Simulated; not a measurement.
Geometry relaxation of CaO (part 3 of 3)

CaO (slab, 24 atoms in the cell); DFT PBE, scalar-relativistic, plane waves, PAW, no spin polarisation; cutoff 420 eV, 3×3×1 k-mesh, Gaussian smearing of 0.05 eV. The structure derives from an entry of the Crystallography Open Database. The input holds or restrains some coordinates. It belongs to a series of runs on one base structure; here: clean slab, lower planes held.

Geometry of the input (Å; fractional positions):
```
6.8320  0.0000  0.0000
-3.4160  5.9166  0.0000
0.0000  0.0000  22.9728
O  0.1667  0.3333  0.3482
O  0.1667  0.8333  0.3482
O  0.6667  0.3333  0.3482
O  0.6667  0.8333  0.3482
Ca 0.3333  0.1667  0.4089
Ca 0.3333  0.6667  0.4089
Ca 0.8333  0.1667  0.4089
Ca 0.8333  0.6667  0.4089
O  0.5000  0.5000  0.4696
O  0.5000  0.0000  0.4696
O  -0.0000  0.5000  0.4696
O  0.0000  0.0000  0.4696
Ca 0.6667  0.3333  0.5304
Ca 0.6667  0.8333  0.5304
Ca 0.1667  0.3333  0.5304
Ca 0.1667  0.8333  0.5304
O  0.8333  0.6667  0.5911
O  0.8333  0.1667  0.5911
O  0.3333  0.6667  0.5911
O  0.3333  0.1667  0.5911
Ca -0.0000  0.5000  0.6518
Ca 0.0000  0.0000  0.6518
Ca 0.5000  0.5000  0.6518
Ca 0.5000  0.0000  0.6518
```

### Output, continued
```
  k-point 1: bands = ["-42.3851", "-42.3548", "-42.3396", "-42.3396", "-41.1534", "-41.1217", "-41.1058", "-41.1058", "-39.1296", "-39.0986", "-39.0830", "-39.0830", "-23.8244", "-23.8244", "-23.7731", "-23.6469", "-23.4404", "-23.4378", "-23.4378", "-23.3998", "-23.3998", "-23.3722", "-23.3254", "-23.2724", "-22.6495", "-22.6495", "-22.6011", "-22.5089", "-22.3073", "-22.2720", "-22.2720", "-22.2170", "-22.2170", "-22.1953", "-22.1028", "-22.0474", "-20.6143", "-20.6143", "-20.5594", "-20.4334", "-20.2461", "-20.2307", "-20.2307", "-20.1861", "-20.1627", "-20.1627", "-20.0770", "-20.0236", "-19.0232", "-18.9543", "-18.9245", "-18.9245", "-17.7619", "-17.7127", "-17.6886", "-17.6886", "-15.2719", "-15.2051", "-15.1709", "-15.1709", "-5.8856", "-5.8856", "-5.8579", "-5.8070", "-5.3784", "-5.2680", "-5.2222", "-5.2222", "-5.1170", "-5.1170", "-4.9254", "-4.8936", "-4.5704", "-4.5704", "-4.4893", "-4.2936", "-4.0596", "-4.0544", "-4.0469", "-4.0469", "-3.9669", "-3.9669", "-3.8843", "-3.8519", "-1.4663", "-1.3910", "-1.3910", "-1.2875", "-0.9611", "-0.7825", "-0.7825", "-0.7508", "-0.7104", "-0.6835", "-0.6835", "-0.6024", "-0.5570", "-0.5271", "-0.0125", "-0.0125", "0.5581", "0.6063", "0.6063", "1.1177", "1.7183", "1.7704", "1.7704", "1.9861", "2.3279", "2.4951", "2.6059", "2.6283", "2.6283", "2.8184", "3.1738", "3.1738", "3.2748", "3.3946", "3.4085", "3.6034"]
  k-point 2: bands = ["-42.3624", "-42.3624", "-42.3624", "-42.3320", "-41.1297", "-41.1297", "-41.1297", "-41.0978", "-39.1064", "-39.1064", "-39.1064", "-39.0752", "-23.7834", "-23.7007", "-23.7007", "-23.7007", "-23.5556", "-23.4408", "-23.4408", "-23.4408", "-23.3875", "-23.3402", "-23.3402", "-23.3402", "-22.5783", "-22.5169", "-22.5169", "-22.5169", "-22.4039", "-22.3200", "-22.3200", "-22.3200", "-22.2292", "-22.1217", "-22.1217", "-22.1217", "-20.5178", "-20.4430", "-20.4430", "-20.4430", "-20.4129", "-20.2958", "-20.2958", "-20.2958", "-20.1505", "-20.0939", "-20.0939", "-20.0939", "-18.9543", "-18.9543", "-18.9543", "-18.8962", "-17.7124", "-17.7124", "-17.7124", "-17.6673", "-15.2263", "-15.2263", "-15.2263", "-15.1580", "-5.7104", "-5.6675", "-5.6675", "-5.6675", "-5.4527", "-5.4527", "-5.4527", "-5.3899", "-5.1329", "-4.9810", "-4.9810", "-4.9810", "-4.5051", "-4.4033", "-4.4033", "-4.4033", "-4.2517", "-4.0597", "-4.0597", "-4.0597", "-3.9348", "-3.9348", "-3.9348", "-3.9267", "-1.3681", "-1.1652", "-1.1652", "-1.1652", "-0.9361", "-0.8256", "-0.8256", "-0.8256", "-0.7385", "-0.7385", "-0.7385", "-0.6707", "-0.6388", "-0.6388", "-0.6388", "0.1875", "0.8133", "0.8133", "0.8133", "0.8963", "1.7616", "1.7616", "1.7616", "2.1131", "2.6864", "2.6864", "2.6864", "2.6875", "2.8556", "2.8556", "2.8556", "2.9851", "3.0019", "3.0019", "3.0019", "3.6432"]
--- Relaxed structure (5 steps of the walk, 5 accepted, 0 SCFs on fresh bases) ---
  F+E_penalty+E_count = -28630.69615661 eV   max|allowed force component| = 9.886e-3 eV/Å
  atoms:
    - { symbol: O, position: [0.16666666666666666, 0.33333333333333337, 0.34823744430000003] }
    - { symbol: O, position: [0.16666666666666669, 0.8333333333333334, 0.34823744430000003] }
    - { symbol: O, position: [0.6666666666666666, 0.33333333333333337, 0.34823744430000003] }
    - { symbol: O, position: [0.6666666666666666, 0.8333333333333334, 0.34823744430000003] }
    - { symbol: Ca, position: [0.33333333333333337, 0.16666666666666666, 0.4089424666000001] }
    - { symbol: Ca, position: [0.33333333333333337, 0.6666666666666666, 0.4089424666000001] }
    - { symbol: Ca, position: [0.8333333333333334, 0.16666666666666666, 0.4089424666000001] }
    - { symbol: Ca, position: [0.8333333333333333, 0.6666666666666666, 0.4089424666000001] }
    - { symbol: O, position: [0.5, 0.5, 0.46964748890000013] }
    - { symbol: O, position: [0.5, 0.0, 0.46964748890000013] }
    - { symbol: O, position: [0.0, 0.5, 0.46964748890000013] }
    - { symbol: O, position: [0.0, 0.0, 0.46964748890000013] }
    - { symbol: Ca, position: [0.6666666666666666, 0.33333333333333337, 0.5229470541705721] }
    - { symbol: Ca, position: [0.6666666666666666, 0.8333333333333334, 0.5229470541705721] }
    - { symbol: Ca, position: [0.16666666666666666, 0.33333333333333337, 0.5229470541705721] }
    - { symbol: Ca, position: [0.16666666666666669, 0.8333333333333334, 0.5229470541705721] }
    - { symbol: O, position: [0.8333333333333333, 0.6666666666666666, 0.5939444784246349] }
    - { symbol: O, position: [0.8333333333333334, 0.16666666666666666, 0.5939444784246349] }
    - { symbol: O, position: [0.33333333333333337, 0.6666666666666666, 0.5939444784246349] }
    - { symbol: O, position: [0.33333333333333337, 0.16666666666666666, 0.5939444784246349] }
    - { symbol: Ca, position: [0.0, 0.5, 0.6465532532396479] }
    - { symbol: Ca, position: [-2.8938257524159005e-18, 4.586226866848317e-31, 0.6465532532396479] }
    - { symbol: Ca, position: [0.5, 0.5, 0.6465532532396479] }
    - { symbol: Ca, position: [0.5, 2.025977762321183e-31, 0.6465532532396479] }
```

### Trajectory as extended XYZ (Å, eV, eV/Å), 4 of the 5 frames kept, from step=1 to step=5
```
24
Lattice="6.8320 0.0000 0.0000 -3.4160 5.9166 0.0000 0.0000 0.0000 22.9728" Properties=species:S:1:pos:R:3:forces:R:3 step=1 energy=-28629.96246
O     0.0000    1.9722    8.0000    0.0000   0.0000   1.6426
O    -1.7080    4.9305    8.0000    0.0000   0.0000   1.6426
O     3.4160    1.9722    8.0000    0.0000   0.0000   1.6426
O     1.7080    4.9305    8.0000    0.0000   0.0000   1.6426
Ca    1.7080    0.9861    9.3946    0.0000   0.0000  -2.3295
Ca    0.0000    3.9444    9.3946    0.0000   0.0000  -2.3295
Ca    5.1240    0.9861    9.3946    0.0000   0.0000  -2.3295
Ca    3.4160    3.9444    9.3946    0.0000   0.0000  -2.3295
O     1.7080    2.9583   10.7891    0.0000   0.0000   1.4175
O     3.4160    0.0000   10.7891    0.0000   0.0000   1.4175
O    -1.7080    2.9583   10.7891    0.0000   0.0000   1.4175
O     0.0000    0.0000   10.7891    0.0000   0.0000   1.4175
Ca    3.4160    1.9722   12.1837    0.0000   0.0000  -1.4493
Ca    1.7080    4.9305   12.1837    0.0000   0.0000  -1.4493
Ca    0.0000    1.9722   12.1837    0.0000   0.0000  -1.4493
Ca   -1.7080    4.9305   12.1837    0.0000   0.0000  -1.4493
O     3.4160    3.9444   13.5783    0.0000   0.0000   1.1185
O     5.1240    0.9861   13.5783    0.0000   0.0000   1.1185
O     0.0000    3.9444   13.5783    0.0000   0.0000   1.1185
O     1.7080    0.9861   13.5783    0.0000   0.0000   1.1185
Ca   -1.7080    2.9583   14.9728    0.0000   0.0000  -0.3999
Ca    0.0000    0.0000   14.9728    0.0000   0.0000  -0.3999
Ca    1.7080    2.9583   14.9728    0.0000   0.0000  -0.3999
Ca    3.4160    0.0000   14.9728    0.0000   0.0000  -0.3999
24
Lattice="6.8320 0.0000 0.0000 -3.4160 5.9166 0.0000 0.0000 0.0000 22.9728" Properties=species:S:1:pos:R:3:forces:R:3 step=2 energy=-28630.60156
O     0.0000    1.9722    8.0000    0.0000   0.0000   2.0080
O    -1.7080    4.9305    8.0000    0.0000   0.0000   2.0080
O     3.4160    1.9722    8.0000    0.0000   0.0000   2.0080
O     1.7080    4.9305    8.0000    0.0000   0.0000   2.0080
Ca    1.7080    0.9861    9.3946    0.0000   0.0000  -3.3722
Ca    0.0000    3.9444    9.3946    0.0000   0.0000  -3.3722
Ca    5.1240    0.9861    9.3946    0.0000   0.0000  -3.3722
Ca    3.4160    3.9444    9.3946    0.0000   0.0000  -3.3722
O     1.7080    2.9583   10.7891    0.0000   0.0000   1.1238
O     3.4160    0.0000   10.7891    0.0000   0.0000   1.1238
O    -1.7080    2.9583   10.7891    0.0000   0.0000   1.1238
O     0.0000    0.0000   10.7891    0.0000   0.0000   1.1238
Ca    3.4160    1.9722   12.0038    0.0000   0.0000   0.1963
Ca    1.7080    4.9305   12.0038    0.0000   0.0000   0.1963
Ca    0.0000    1.9722   12.0038    0.0000   0.0000   0.1963
Ca   -1.7080    4.9305   12.0038    0.0000   0.0000   0.1963
O     3.4160    3.9444   13.5844    0.0000   0.0000   0.5317
O     5.1240    0.9861   13.5844    0.0000   0.0000   0.5317
O     0.0000    3.9444   13.5844    0.0000   0.0000   0.5317
O     1.7080    0.9861   13.5844    0.0000   0.0000   0.5317
Ca   -1.7080    2.9583   14.8786    0.0000   0.0000  -0.4875
Ca    0.0000    0.0000   14.8786    0.0000   0.0000  -0.4875
Ca    1.7080    2.9583   14.8786    0.0000   0.0000  -0.4875
Ca    3.4160    0.0000   14.8786    0.0000   0.0000  -0.4875
24
Lattice="6.8320 0.0000 0.0000 -3.4160 5.9166 0.0000 0.0000 0.0000 22.9728" Properties=species:S:1:pos:R:3:forces:R:3 step=4 energy=-28630.69451
O     0.0000    1.9722    8.0000    0.0000   0.0000   2.1148
O    -1.7080    4.9305    8.0000    0.0000   0.0000   2.1148
O     3.4160    1.9722    8.0000    0.0000   0.0000   2.1148
O     1.7080    4.9305    8.0000    0.0000   0.0000   2.1148
Ca    1.7080    0.9861    9.3946    0.0000   0.0000  -3.5429
Ca    0.0000    3.9444    9.3946    0.0000   0.0000  -3.5429
Ca    5.1240    0.9861    9.3946    0.0000   0.0000  -3.5429
Ca    3.4160    3.9444    9.3946    0.0000   0.0000  -3.5429
O     1.7080    2.9583   10.7891    0.0000   0.0000   1.4657
O     3.4160    0.0000   10.7891    0.0000   0.0000   1.4657
O    -1.7080    2.9583   10.7891    0.0000   0.0000   1.4657
O     0.0000    0.0000   10.7891    0.0000   0.0000   1.4657
Ca    3.4160    1.9722   12.0171    0.0000   0.0000   0.0218
Ca    1.7080    4.9305   12.0171    0.0000   0.0000   0.0218
Ca    0.0000    1.9722   12.0171    0.0000   0.0000   0.0218
Ca   -1.7080    4.9305   12.0171    0.0000   0.0000   0.0218
O     3.4160    3.9444   13.6621    0.0000   0.0000  -0.0394
O     5.1240    0.9861   13.6621    0.0000   0.0000  -0.0394
O     0.0000    3.9444   13.6621    0.0000   0.0000  -0.0394
O     1.7080    0.9861   13.6621    0.0000   0.0000  -0.0394
Ca   -1.7080    2.9583   14.8684    0.0000   0.0000  -0.0200
Ca    0.0000    0.0000   14.8684    0.0000   0.0000  -0.0200
Ca    1.7080    2.9583   14.8684    0.0000   0.0000  -0.0200
Ca    3.4160    0.0000   14.8684    0.0000   0.0000  -0.0200
24
Lattice="6.8320 0.0000 0.0000 -3.4160 5.9166 0.0000 0.0000 0.0000 22.9728" Properties=species:S:1:pos:R:3:forces:R:3 step=5 energy=-28630.69616
O     0.0000    1.9722    8.0000    0.0000   0.0000   2.1074
O    -1.7080    4.9305    8.0000    0.0000   0.0000   2.1074
O     3.4160    1.9722    8.0000    0.0000   0.0000   2.1074
O     1.7080    4.9305    8.0000    0.0000   0.0000   2.1074
Ca    1.7080    0.9861    9.3946    0.0000   0.0000  -3.5353
Ca    0.0000    3.9444    9.3946    0.0000   0.0000  -3.5353
Ca    5.1240    0.9861    9.3946    0.0000   0.0000  -3.5353
Ca    3.4160    3.9444    9.3946    0.0000   0.0000  -3.5353
O     1.7080    2.9583   10.7891    0.0000   0.0000   1.4243
O     3.4160    0.0000   10.7891    0.0000   0.0000   1.4243
O    -1.7080    2.9583   10.7891    0.0000   0.0000   1.4243
O     0.0000    0.0000   10.7891    0.0000   0.0000   1.4243
Ca    3.4160    1.9722   12.0136    0.0000   0.0000  -0.0017
Ca    1.7080    4.9305   12.0136    0.0000   0.0000  -0.0017
Ca    0.0000    1.9722   12.0136    0.0000   0.0000  -0.0017
Ca   -1.7080    4.9305   12.0136    0.0000   0.0000  -0.0017
O     3.4160    3.9444   13.6446    0.0000   0.0000   0.0099
O     5.1240    0.9861   13.6446    0.0000   0.0000   0.0099
O     0.0000    3.9444   13.6446    0.0000   0.0000   0.0099
O     1.7080    0.9861   13.6446    0.0000   0.0000   0.0099
Ca   -1.7080    2.9583   14.8532    0.0000   0.0000  -0.0046
Ca    0.0000    0.0000   14.8532    0.0000   0.0000  -0.0046
Ca    1.7080    2.9583   14.8532    0.0000   0.0000  -0.0046
Ca    3.4160    0.0000   14.8532    0.0000   0.0000  -0.0046
```

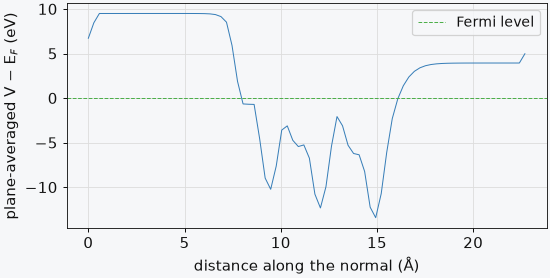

Figure 1. Plane average of the electrostatic potential energy of an electron across the cell, from the Fermi level. The vacuum level lies 3.94 eV above the Fermi level on the upper side and 9.50 eV on the lower.

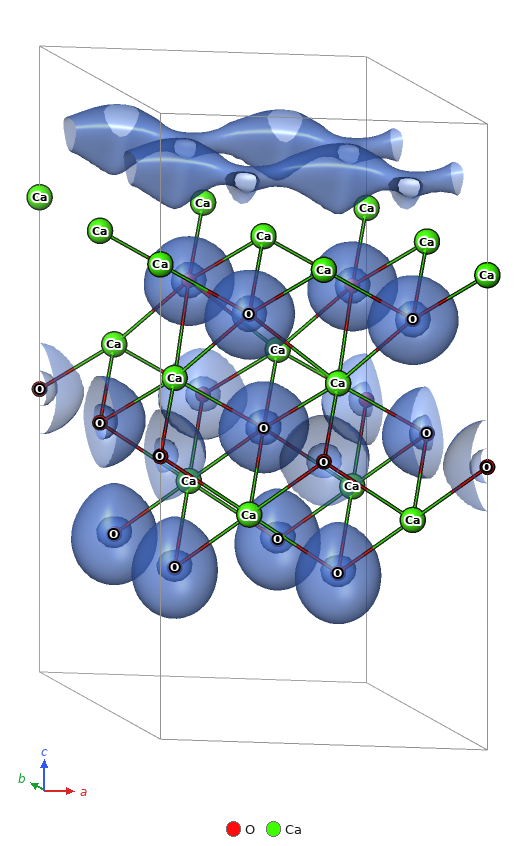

Figure 2. Isosurface of the electron localisation function at 0.7 (blue), seen slightly off an axis. Only the valence region is drawn (cores and ρ < 0.01 e/Å³ removed). Sticks mark near contacts. Values along some short contacts: Ca–O (2.31 Å): the ELF is about 0.10 at the midpoint (a polar contact without a shared pair, in a metal). Ca–O (2.42 Å): the ELF is about 0.10 at the midpoint; no shared pair; the contact is polar. The fields are those of the smooth PAW valence density.

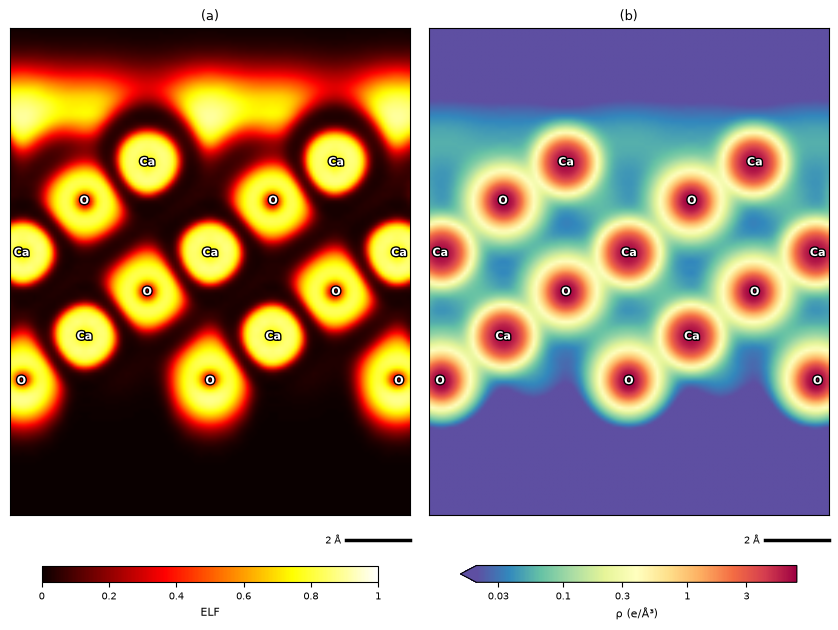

Figure 3. (a) electron localisation function; (b) valence charge density (pseudo) on the (110) plane of the calculation cell, a cut from vacuum to vacuum. The section cuts through O and Ca sites. Ca–O (2.32 Å): the density is about 0.31 e/Å³ at the midpoint; the ELF is about 0.10 at the midpoint (no shared pair; the contact is polar). Ca–O (2.42 Å): ρ at the midpoint is about 0.24 e/Å³; the ELF is about 0.10 at the midpoint; a polar contact without a shared pair, in a metal. Ca–O (2.56 Å): ρ is about 0.18 e/Å³ halfway; the ELF is about 0.05 at the midpoint; no shared pair; the contact is polar. The density dies away to nearly zero in the vacuum. The strong features right at Ca lie inside the PAW spheres (semicore, d or f shells) and say nothing about bonding.

Timing: the PBE relaxation behind this (24 atoms in its input) took 81 s of wall time on 4 threads of Intel Xeon Platinum 8488C (Sapphire Rapids), with a peak memory of 1.7 GiB. Command: `dft run input.yaml --threads 4 --pin off --max-ram 12288MiB --backend cpu --events-out ev --progress --plain --runs-dir out`. The host was shared, so the time is rough. The program was a development build.
